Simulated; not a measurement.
Geometry relaxation of SrHfO3 (part 1 of 2)

SrHfO3 (I4/mcm, 10 atoms in the cell), computed with DFT PBE, scalar-relativistic, plane waves, PAW, no spin polarisation.

The structure derives from a Materials Project entry.

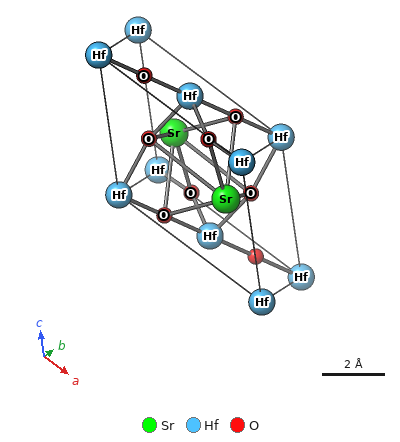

The structure as given in the input (ball-and-stick view of the cell of the calculation, seen slightly off an axis).

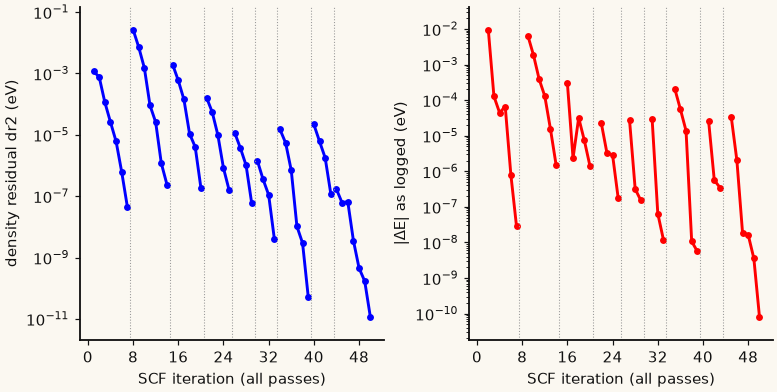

Convergence of the self-consistent field: density residual dr2 and size of the energy change against the SCF iteration. The dotted lines part the SCF passes of the relaxation: geometry steps, rejected trials and re-solves on a re-selected basis. The 9 passes take 4 to 7 iterations each, 50 in all.

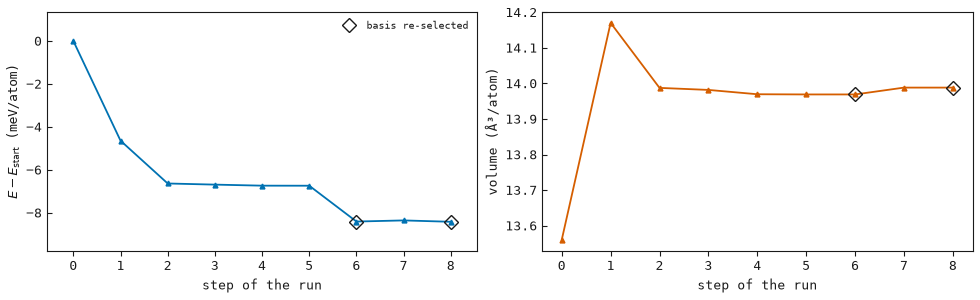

Progress of the relaxation, step by step (the first geometry is step 0 here and step 1 in the log).

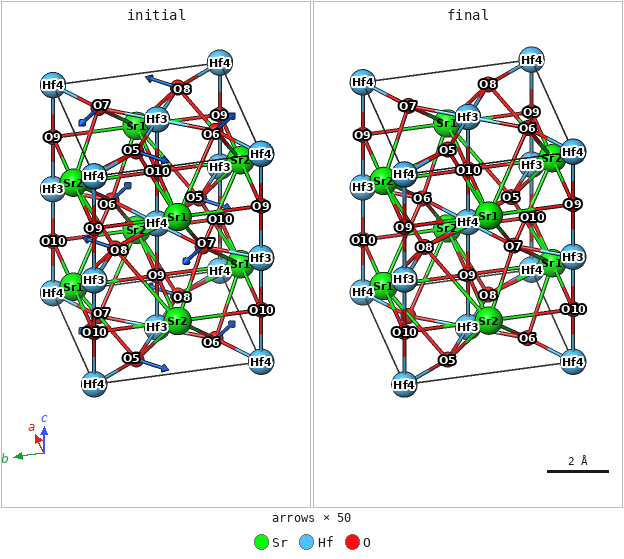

Before (left) and after (right) the relaxation, at one scale (ball-and-stick view of the cell 2 times as large as that of the calculation, set on its symmetry axes, seen at an oblique angle). The blue arrows give the displacements (without the part carried along by the change of the cell), magnified 50 times. The energy falls by 8.4 meV per atom in 6 geometry steps. Largest force component: 0.13 eV/Å at the start, under 0.0001 eV/Å at the end. The pressure goes from 5.77 to 0.01 GPa. 1 further SCF at an unchanged geometry re-selected the plane-wave basis for the new cell. The largest moves relative to the cell, 0.026 Å, are those of O5, O6, O7 and O8. Sr and Hf stay in place. The volume changes by +3.2 %, with a = b 5.728 → 5.788 Å (+1.1 %), c 8.266 → 8.350 Å (+1.0 %). Among the contacts that change: Sr1–O5 3.200 → 3.253 Å, Sr1–O10 2.864 → 2.894 Å, Hf3–O10 2.066 → 2.087 Å. The space group stays I4/mcm (No. 140). The energy change given includes the shifts at the re-selections in mid-walk, which come without any move. A last SCF at the same geometry on a re-selected plane-wave basis shifts the energy by −0.1 meV per atom. (Atoms are counted from 1 in the order of the input.)

The input that produced these results follows, with the program's output.

## Input
```yaml
crystal:
  lattice:
    - [-2.86398873, 2.86398873, 4.13293602]
    - [2.86398873, -2.86398873, 4.13293602]
    - [2.86398873, 2.86398873, -4.13293602]
  atoms:
    - { symbol: Sr, position: [0.25, 0.75, 0.5] }
    - { symbol: Sr, position: [0.75, 0.25, 0.5] }
    - { symbol: Hf, position: [0.5, 0.5, 0.0] }
    - { symbol: Hf, position: [0.0, 0.0, 0.0] }
    - { symbol: O, position: [0.69841257, 0.19841257, 0.89682514] }
    - { symbol: O, position: [0.19841257, 0.30158743, 0.5] }
    - { symbol: O, position: [0.80158743, 0.69841257, 0.5] }
    - { symbol: O, position: [0.30158743, 0.80158743, 0.10317486] }
    - { symbol: O, position: [0.75, 0.75, 0.0] }
    - { symbol: O, position: [0.25, 0.25, 0.0] }
basis:
  ecutwfc: 420
kpoints:
  mp_grid: { grid: [6, 6, 6] }
hamiltonian:
  xc: pbe
scf:
  occupations: { method: gaussian, width: 0.02 }
output:
  forces: true
  stress: true
  eigenvalues: true
relax:
  adjacent_minimum: "off"
  f_tol: 0.005
  max_steps: 80
  cell: { stress_tol: 0.05 }
```

Command:
```bash
dft run input.yaml --threads 8 --pin off --max-ram 16384MiB --backend cpu --events-out ev --progress --plain --runs-dir out
```

## Output
```
Engine: dft, aarch64-unknown-linux-gnu
Pseudopotentials: kind: paw
Pseudopotential: Sr, paw, valence charge 10, recommended cutoff 420 eV (normal), Sr.paw
Pseudopotential: Hf, paw, valence charge 26, recommended cutoff 420 eV (normal), Hf.paw
Pseudopotential: O, paw, valence charge 6, recommended cutoff 420 eV (normal), O.paw
Functional definition: PBE
  parameter kappa = 0.804
  parameter beta = 0.06672455060314922
  exchange = pbe_x(kappa = kappa, mu = beta*pi^2/3)
  correlation = pbe_c(beta = beta)
Crystal: 10 atoms, lattice volume = 135.600 Å³
Basis set: ecut = 420 eV, 2677 PW (Γ), exchange–correlation on 80×80×80 points (8 copies of the dense FFT grid, shifted against one another)
Bands: 65, of which v1, the nominal top of the filled ones, is band 54 counted from 1 (53 counted from 0)
Symmetry: 16 space group operations
Space group: I4/mcm (ITA 140), of the structure as read, at distance tolerance 5.1e-5 Å
k-points: 30 of 216
Non-local potential: Sr, projectors of the file, l = 0: 3, l = 1: 2, l = 2: 2
Non-local potential: Hf, projectors of the file, l = 0: 3, l = 1: 2, l = 2: 2, l = 3: 3
Non-local potential: O, projectors of the file, l = 0: 2, l = 1: 2, l = 2: 1
PAW form: soft (Blöchl's): semilocal exchange-correlation on the pseudo side does not see the compensation charge
PAW one-centre angular grid: Sr, 110 points (default); XC on 64 Gauss nodes
PAW one-centre angular grid: Hf, 590 points (default); XC on 64 Gauss nodes
PAW one-centre angular grid: O, 110 points (default); XC on 64 Gauss nodes
Initial density: superposition of atomic densities (neutral atoms: chi_scale 0, normalization atom), corrected by the library's trained network
Initial wavefunctions: pseudopotential atomic-orbital guess
Functional: x = pbe(κ = 0.804, μ = 0.2195149727645171), c = pbe(β = 0.06672455060314922)
SCF iter   1: F=—  HF=-41954.111200 eV  |F-HF|=—  |Δ(HF+E_count)|=         —  Δρ=1.18e-3  dr2=1.16e-3  ethr=1.77e-3  ⟨swp⟩=8.8  Hψ=8404  notcnv=0  defer=3
preconditioner: auto → Resta (q_TF=auto, 2.627 Å⁻¹)  ε∞=4.3  [insulator: Δε(μ)=4.157 eV  Ē_g=17.928 eV  σ=0.020 eV  W_gap=1.00  n_scr=50 (ndim 8)  ℏωp=32.5 eV  f_vac=0.012  D(μ)=0.00/eV (n_scr^D=0)  ε∞_Penn≈4.3]
SCF iter   2: F=—  HF=-41954.120847 eV  |F-HF|=—  |Δ(HF+E_count)|=   9.65e-3  Δρ=8.40e-4  dr2=7.76e-4  ethr=1.07e-6  ⟨swp⟩=3.3  Hψ=5346  notcnv=0  defer=98
SCF iter   3: F=—  HF=-41954.120975 eV  |F-HF|=—  |Δ(HF+E_count)|=   1.28e-4  Δρ=3.91e-4  dr2=1.16e-4  ethr=7.19e-7  ⟨swp⟩=2.0  Hψ=3129  notcnv=0  defer=98
SCF iter   4: F=—  HF=-41954.121020 eV  |F-HF|=—  |Δ(HF+E_count)|=   4.44e-5  Δρ=1.62e-4  dr2=2.60e-5  ethr=1.08e-7  ⟨swp⟩=2.0  Hψ=2893  notcnv=0  defer=98
SCF iter   5: F=—  HF=-41954.121086 eV  |F-HF|=—  |Δ(HF+E_count)|=   6.61e-5  Δρ=7.53e-5  dr2=6.06e-6  ethr=2.41e-8  ⟨swp⟩=2.1  Hψ=3342  notcnv=0  defer=98
SCF iter   6: F=—  HF=-41954.121087 eV  |F-HF|=—  |Δ(HF+E_count)|=   7.88e-7  Δρ=1.75e-5  dr2=6.01e-7  ethr=5.61e-9  ⟨swp⟩=2.5  Hψ=3256  notcnv=0  defer=98
SCF iter   7: F=-41954.121087 eV  HF=-41954.121087 eV  |F-HF|=6.21e-9  |Δ(HF+E_count)|=   2.82e-8  Δρ=4.86e-6  dr2=4.40e-8  ethr=9.26e-11  ⟨swp⟩=9.9  Hψ=9958  notcnv=0
SCF 1 converged in 7 iterations: F = -41954.121087 eV  dr2 = 4.40e-8
  greatest PAW one-centre occupation: 0.999 electrons in one spin orbital (limit 2), on the Hf atom at site 3 (counted from 0), in its partial waves of l = 0
relax step   1: F+E_penalty+E_count = -41954.12108679 eV  Δ(F+E_penalty+E_count) = +0.000e0 eV  max|allowed force component| = 1.256e-1 eV/Å  Δτ_max = 0.0000 Å  P = +5.765 GPa  Ω = 135.600 Å³  (7 SCF iters, dr2 threshold 1.00e-7 eV, accepted)
Crystal: 10 atoms, lattice volume = 141.702 Å³
Basis set: ecut = 420 eV, 2751 PW (Γ), exchange–correlation on 80×80×80 points (8 copies of the dense FFT grid, shifted against one another)
Initial density: handed on by an earlier stage of this run
Initial wavefunctions: those handed on with the density
iter 1 solved again at ethr=2.53e-5 eV; its pass at ethr=3.10e-3 eV (dr2=2.73e-2 eV) is discarded
SCF iter   1: F=—  HF=-41954.176186 eV  |F-HF|=—  |Δ(HF+E_count)|=         —  Δρ=4.37e-3  dr2=2.70e-2  ethr=2.53e-5  ⟨swp⟩=3.7  Hψ=8489  notcnv=0
preconditioner: auto → Resta (q_TF=auto, 2.608 Å⁻¹)  ε∞=4.4  [insulator: Δε(μ)=4.111 eV  Ē_g=16.893 eV  σ=0.020 eV  W_gap=1.00  n_scr=50 (ndim 8)  ℏωp=31.2 eV  f_vac=0.019  D(μ)=0.00/eV (n_scr^D=0)  ε∞_Penn≈4.4]
SCF iter   2: F=—  HF=-41954.169658 eV  |F-HF|=—  |Δ(HF+E_count)|=   6.53e-3  Δρ=1.95e-3  dr2=7.24e-3  ethr=2.50e-5  ⟨swp⟩=3.5  Hψ=3041  notcnv=0
SCF iter   3: F=—  HF=-41954.167804 eV  |F-HF|=—  |Δ(HF+E_count)|=   1.85e-3  Δρ=1.02e-3  dr2=1.51e-3  ethr=6.70e-6  ⟨swp⟩=3.2  Hψ=3497  notcnv=0
SCF iter   4: F=—  HF=-41954.167415 eV  |F-HF|=—  |Δ(HF+E_count)|=   3.89e-4  Δρ=2.57e-4  dr2=9.05e-5  ethr=1.40e-6  ⟨swp⟩=2.0  Hψ=3570  notcnv=0
SCF iter   5: F=—  HF=-41954.167546 eV  |F-HF|=—  |Δ(HF+E_count)|=   1.30e-4  Δρ=1.49e-4  dr2=2.59e-5  ethr=8.38e-8  ⟨swp⟩=2.0  Hψ=3607  notcnv=0
SCF iter   6: F=—  HF=-41954.167530 eV  |F-HF|=—  |Δ(HF+E_count)|=   1.55e-5  Δρ=3.71e-5  dr2=1.18e-6  ethr=2.40e-8  ⟨swp⟩=2.0  Hψ=3570  notcnv=0
SCF iter   7: F=-41954.167532 eV  HF=-41954.167532 eV  |F-HF|=2.73e-7  |Δ(HF+E_count)|=   1.52e-6  Δρ=1.35e-5  dr2=2.39e-7  ethr=9.26e-10  ⟨swp⟩=9.9  Hψ=10028  notcnv=0
SCF 2 converged in 7 iterations: F = -41954.167532 eV  dr2 = 2.39e-7
relax step   2: F+E_penalty+E_count = -41954.16753211 eV  Δ(F+E_penalty+E_count) = -4.645e-2 eV  max|allowed force component| = 1.782e-2 eV/Å  Δτ_max = 0.0061 Å  P = -2.101 GPa  Ω = 141.702 Å³  energy of the carried Pulay correction = -2.072e-2 eV  (7 SCF iters, dr2 threshold 1.00e-6 eV, accepted)
Crystal: 10 atoms, lattice volume = 139.874 Å³
Basis set: ecut = 420 eV, 2733 PW (Γ), exchange–correlation on 80×80×80 points (8 copies of the dense FFT grid, shifted against one another)
iter 1 solved again at ethr=2.72e-6 eV; its pass at ethr=3.10e-3 eV (dr2=2.94e-3 eV) is discarded
SCF iter   1: F=—  HF=-41954.187787 eV  |F-HF|=—  |Δ(HF+E_count)|=         —  Δρ=1.43e-3  dr2=1.95e-3  ethr=2.72e-6  ⟨swp⟩=2.4  Hψ=8319  notcnv=0
preconditioner: auto → Resta (q_TF=auto, 2.613 Å⁻¹)  ε∞=4.4  [insulator: Δε(μ)=4.100 eV  Ē_g=16.987 eV  σ=0.020 eV  W_gap=1.00  n_scr=50 (ndim 8)  ℏωp=31.4 eV  f_vac=0.014  D(μ)=0.00/eV (n_scr^D=0)  ε∞_Penn≈4.4]
SCF iter   2: F=—  HF=-41954.187487 eV  |F-HF|=—  |Δ(HF+E_count)|=   3.00e-4  Δρ=7.29e-4  dr2=5.95e-4  ethr=1.81e-6  ⟨swp⟩=2.6  Hψ=3002  notcnv=0
SCF iter   3: F=—  HF=-41954.187489 eV  |F-HF|=—  |Δ(HF+E_count)|=   2.34e-6  Δρ=3.33e-4  dr2=1.42e-4  ethr=5.51e-7  ⟨swp⟩=2.0  Hψ=2840  notcnv=0
SCF iter   4: F=—  HF=-41954.187458 eV  |F-HF|=—  |Δ(HF+E_count)|=   3.18e-5  Δρ=8.71e-5  dr2=1.09e-5  ethr=1.32e-7  ⟨swp⟩=2.0  Hψ=3570  notcnv=0
SCF iter   5: F=—  HF=-41954.187465 eV  |F-HF|=—  |Δ(HF+E_count)|=   7.38e-6  Δρ=6.03e-5  dr2=4.01e-6  ethr=1.01e-8  ⟨swp⟩=2.0  Hψ=3260  notcnv=0
SCF iter   6: F=-41954.187464 eV  HF=-41954.187464 eV  |F-HF|=2.58e-9  |Δ(HF+E_count)|=   1.40e-6  Δρ=1.36e-5  dr2=1.91e-7  ethr=9.26e-10  ⟨swp⟩=6.3  Hψ=9928  notcnv=0
SCF 3 converged in 6 iterations: F = -41954.187464 eV  dr2 = 1.91e-7
relax step   3: F+E_penalty+E_count = -41954.18746359 eV  Δ(F+E_penalty+E_count) = -1.993e-2 eV  max|allowed force component| = 1.611e-2 eV/Å  Δτ_max = 0.0130 Å  P = -0.119 GPa  Ω = 139.874 Å³  energy of the carried Pulay correction = -1.461e-2 eV  (6 SCF iters, dr2 threshold 1.00e-6 eV, accepted)
Crystal: 10 atoms, lattice volume = 139.816 Å³
iter 1 solved again at ethr=1.51e-7 eV; its pass at ethr=3.10e-3 eV (dr2=1.63e-4 eV) is discarded
SCF iter   1: F=—  HF=-41954.187968 eV  |F-HF|=—  |Δ(HF+E_count)|=         —  Δρ=4.86e-4  dr2=1.64e-4  ethr=1.51e-7  ⟨swp⟩=2.9  Hψ=7537  notcnv=0
preconditioner: auto → Resta (q_TF=auto, 2.613 Å⁻¹)  ε∞=4.4  [insulator: Δε(μ)=4.119 eV  Ē_g=16.976 eV  σ=0.020 eV  W_gap=1.00  n_scr=50 (ndim 8)  ℏωp=31.4 eV  f_vac=0.015  D(μ)=0.00/eV (n_scr^D=0)  ε∞_Penn≈4.4]
SCF iter   2: F=—  HF=-41954.187990 eV  |F-HF|=—  |Δ(HF+E_count)|=   2.27e-5  Δρ=2.58e-4  dr2=5.58e-5  ethr=1.51e-7  ⟨swp⟩=1.0  Hψ=1950  notcnv=0
SCF iter   3: F=—  HF=-41954.187994 eV  |F-HF|=—  |Δ(HF+E_count)|=   3.27e-6  Δρ=8.71e-5  dr2=1.00e-5  ethr=5.16e-8  ⟨swp⟩=2.0  Hψ=2998  notcnv=0
SCF iter   4: F=—  HF=-41954.187991 eV  |F-HF|=—  |Δ(HF+E_count)|=   2.86e-6  Δρ=2.31e-5  dr2=8.26e-7  ethr=9.29e-9  ⟨swp⟩=2.0  Hψ=3171  notcnv=0
SCF iter   5: F=-41954.187991 eV  HF=-41954.187991 eV  |F-HF|=7.68e-8  |Δ(HF+E_count)|=   1.72e-7  Δρ=1.20e-5  dr2=1.58e-7  ethr=1.77e-10  ⟨swp⟩=8.7  Hψ=10116  notcnv=0
SCF 4 converged in 5 iterations: F = -41954.187991 eV  dr2 = 1.58e-7
relax step   4: F+E_penalty+E_count = -41954.18799079 eV  Δ(F+E_penalty+E_count) = -5.272e-4 eV  max|allowed force component| = 1.779e-3 eV/Å  Δτ_max = 0.0066 Å  P = -0.141 GPa  Ω = 139.816 Å³  energy of the carried Pulay correction = -1.441e-2 eV  (5 SCF iters, dr2 threshold 1.91e-7 eV, accepted)
Crystal: 10 atoms, lattice volume = 139.695 Å³
iter 1 solved again at ethr=1.47e-8 eV; its pass at ethr=3.10e-3 eV (dr2=1.59e-5 eV) is discarded
SCF iter   1: F=—  HF=-41954.188450 eV  |F-HF|=—  |Δ(HF+E_count)|=         —  Δρ=1.07e-4  dr2=1.15e-5  ethr=1.47e-8  ⟨swp⟩=2.0  Hψ=7787  notcnv=0
preconditioner: auto → Resta (q_TF=auto, 2.614 Å⁻¹)  ε∞=4.4  [insulator: Δε(μ)=4.121 eV  Ē_g=16.981 eV  σ=0.020 eV  W_gap=1.00  n_scr=50 (ndim 8)  ℏωp=31.4 eV  f_vac=0.015  D(μ)=0.00/eV (n_scr^D=0)  ε∞_Penn≈4.4]
SCF iter   2: F=—  HF=-41954.188477 eV  |F-HF|=—  |Δ(HF+E_count)|=   2.74e-5  Δρ=5.34e-5  dr2=3.68e-6  ethr=1.07e-8  ⟨swp⟩=2.0  Hψ=2434  notcnv=0
SCF iter   3: F=—  HF=-41954.188477 eV  |F-HF|=—  |Δ(HF+E_count)|=   3.17e-7  Δρ=2.84e-5  dr2=1.02e-6  ethr=3.41e-9  ⟨swp⟩=2.3  Hψ=3254  notcnv=0
SCF iter   4: F=-41954.188477 eV  HF=-41954.188477 eV  |F-HF|=2.12e-8  |Δ(HF+E_count)|=   1.52e-7  Δρ=6.32e-6  dr2=5.84e-8  ethr=1.62e-10  ⟨swp⟩=4.6  Hψ=9367  notcnv=0
SCF 5 converged in 4 iterations: F = -41954.188477 eV  dr2 = 5.84e-8
relax step   5: F+E_penalty+E_count = -41954.18847666 eV  Δ(F+E_penalty+E_count) = -4.859e-4 eV  max|allowed force component| = 7.266e-4 eV/Å  Δτ_max = 0.0010 Å  P = -0.003 GPa  Ω = 139.695 Å³  energy of the carried Pulay correction = -1.400e-2 eV  (4 SCF iters, dr2 threshold 1.75e-7 eV, accepted)
Crystal: 10 atoms, lattice volume = 139.689 Å³
iter 1 solved again at ethr=1.27e-9 eV; its pass at ethr=3.10e-3 eV (dr2=1.37e-6 eV) is discarded
SCF iter   1: F=—  HF=-41954.188477 eV  |F-HF|=—  |Δ(HF+E_count)|=         —  Δρ=3.68e-5  dr2=1.44e-6  ethr=1.27e-9  ⟨swp⟩=3.0  Hψ=8683  notcnv=0
preconditioner: auto → Resta (q_TF=auto, 2.614 Å⁻¹)  ε∞=4.4  [insulator: Δε(μ)=4.121 eV  Ē_g=16.980 eV  σ=0.020 eV  W_gap=1.00  n_scr=50 (ndim 8)  ℏωp=31.4 eV  f_vac=0.015  D(μ)=0.00/eV (n_scr^D=0)  ε∞_Penn≈4.4]
SCF iter   2: F=—  HF=-41954.188506 eV  |F-HF|=—  |Δ(HF+E_count)|=   2.89e-5  Δρ=1.66e-5  dr2=3.58e-7  ethr=1.27e-9  ⟨swp⟩=2.0  Hψ=3234  notcnv=0
SCF iter   3: F=—  HF=-41954.188505 eV  |F-HF|=—  |Δ(HF+E_count)|=   6.49e-8  Δρ=8.64e-6  dr2=1.10e-7  ethr=3.31e-10  ⟨swp⟩=2.0  Hψ=2449  notcnv=0
SCF iter   4: F=-41954.188505 eV  HF=-41954.188505 eV  |F-HF|=5.75e-10  |Δ(HF+E_count)|=   1.19e-8  Δρ=1.77e-6  dr2=4.12e-9  ethr=1.17e-11  ⟨swp⟩=4.6  Hψ=9318  notcnv=0
SCF 6 converged in 4 iterations: F = -41954.188505 eV  dr2 = 4.12e-9
relax step   6: F+E_penalty+E_count = -41954.18850545 eV  Δ(F+E_penalty+E_count) = -2.879e-5 eV  max|allowed force component| = 2.050e-4 eV/Å  Δτ_max = 0.0000 Å  P = +0.006 GPa  Ω = 139.689 Å³  energy of the carried Pulay correction = -1.399e-2 eV  (4 SCF iters, dr2 threshold 1.26e-8 eV, accepted)
Initial wavefunctions: pseudopotential atomic-orbital guess (no wavefunctions were taken with the density)
iter 1 solved again at ethr=1.42e-6 eV; its pass at ethr=3.10e-3 eV (dr2=1.54e-3 eV) is discarded
SCF iter   1: F=—  HF=-41954.204908 eV  |F-HF|=—  |Δ(HF+E_count)|=         —  Δρ=2.88e-4  dr2=1.50e-5  ethr=1.42e-6  ⟨swp⟩=3.6  Hψ=13838  notcnv=0
preconditioner: auto → Resta (q_TF=auto, 2.614 Å⁻¹)  ε∞=4.4  [insulator: Δε(μ)=4.122 eV  Ē_g=16.980 eV  σ=0.020 eV  W_gap=1.00  n_scr=50 (ndim 8)  ℏωp=31.4 eV  f_vac=0.015  D(μ)=0.00/eV (n_scr^D=0)  ε∞_Penn≈4.4]
SCF iter   2: F=—  HF=-41954.205119 eV  |F-HF|=—  |Δ(HF+E_count)|=   2.11e-4  Δρ=1.42e-4  dr2=5.46e-6  ethr=1.39e-8  ⟨swp⟩=2.0  Hψ=3559  notcnv=0
SCF iter   3: F=—  HF=-41954.205175 eV  |F-HF|=—  |Δ(HF+E_count)|=   5.56e-5  Δρ=6.74e-5  dr2=6.91e-7  ethr=5.06e-9  ⟨swp⟩=2.0  Hψ=2822  notcnv=0
SCF iter   4: F=—  HF=-41954.205189 eV  |F-HF|=—  |Δ(HF+E_count)|=   1.38e-5  Δρ=3.74e-6  dr2=1.04e-8  ethr=6.40e-10  ⟨swp⟩=2.0  Hψ=3270  notcnv=0
SCF iter   5: F=—  HF=-41954.205189 eV  |F-HF|=—  |Δ(HF+E_count)|=   1.07e-8  Δρ=2.08e-6  dr2=2.96e-9  ethr=9.62e-12  ⟨swp⟩=2.0  Hψ=3570  notcnv=0
SCF iter   6: F=-41954.205189 eV  HF=-41954.205189 eV  |F-HF|=2.62e-10  |Δ(HF+E_count)|=   5.62e-9  Δρ=3.44e-7  dr2=5.33e-11  ethr=1.00e-12  ⟨swp⟩=4.7  Hψ=9564  notcnv=0
SCF 7 converged in 6 iterations: F = -41954.205189 eV  dr2 = 5.33e-11
relax step   7: F+E_penalty+E_count = -41954.20518869 eV  Δ(F+E_penalty+E_count) = -1.668e-2 eV  max|allowed force component| = 6.337e-4 eV/Å  Δτ_max = 0.0000 Å  P = +0.219 GPa  Ω = 139.689 Å³  stress off target by 2.27e-1 GPa  SCF on the basis re-selected at this cell (its energy is not comparable with the rows above)  (6 SCF iters)
basis re-selected at this cell: Δ(F+E_penalty+E_count) = -1.668e-2 eV, ΔP = +0.213 GPa vs the last step (what re-selecting the basis moved, of the pressure what is left beyond the Pulay correction that the steps carried, after the strain that the cell walked since its last selection, with what the two solves' SCF thresholds leave and, on support functions, any second-order correction that the steps lacked; it is no measure of the basis error at this ecutwfc). This SCF's stress stands 2.27e-1 GPa from its target on what of the cell is left free (relax.cell.stress_tol is 5.00e-2 GPa) and its largest allowed force component is 6.34e-4 eV/Å (relax.f_tol is 5.00e-3 eV/Å): not within both, so this SCF does not close the relaxation
Crystal: 10 atoms, lattice volume = 139.882 Å³
iter 1 solved again at ethr=3.19e-8 eV; its pass at ethr=3.10e-3 eV (dr2=3.45e-5 eV) is discarded
```

Cost: the PBE cell relaxation behind this (10 atoms in its input) took 26 s on 8 threads of Arm Neoverse V1, with a peak memory of 0.84 GiB. The host was shared, and the program was a development build.
